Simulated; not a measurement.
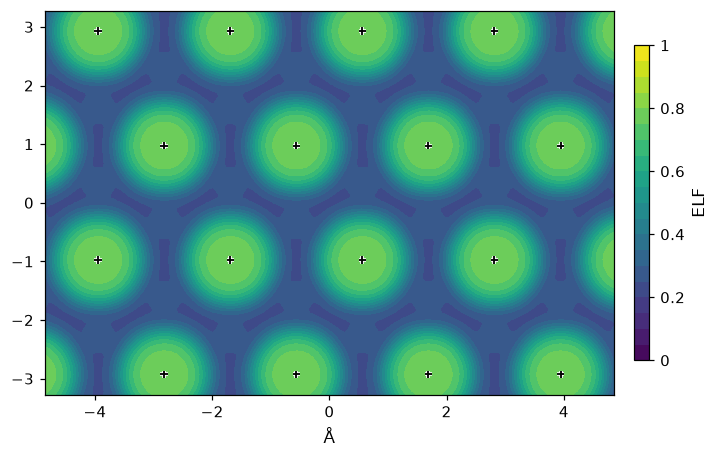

The electron localisation function on a plane through atoms (crosses mark nuclei in the plane).

These are results of DFT PBEsol, scalar-relativistic, plane waves, PAW, not measurements.

Candidates:
A. Ge, a = 4.00 Å, b = 4.00 Å, c = 6.60 Å, α = 90.00°, β = 90.00°, γ = 120.00°. Space group P6₃/mmc; a cell that goes back to a database of computed crystals (as listed there, or changed since), not necessarily the ambient phase.
B. TiO, a = 3.03 Å, b = 3.03 Å, c = 3.24 Å, α = 90.00°, β = 90.00°, γ = 120.00°. Space group P-6m2; computed pressure about −40 GPa in this cell; computed without spin polarisation.
C. Rh, a = 2.25 Å, b = 2.25 Å, c = 9.38 Å, α = 90.00°, β = 90.00°, γ = 120.00°. Space group R-3m; computed pressure about 106 GPa in this cell; computed without spin polarisation.

Which system is this?

Candidate C: Rh on the (001) plane of the conventional cell, which holds Rh. Rh–Rh (2.25 Å): the ELF is about 0.25 at the midpoint; no shared electron pair shows on this line.

Wall-clock times: PBEsol single point (2 runs), 8.2 to 16 s each on one thread; PBEsol cell relaxation (4 atoms), 32 s on 2 threads. They ran on various Intel Xeon processors. Each time covers all that its run computed. The hosts were shared, and the program was a development build.
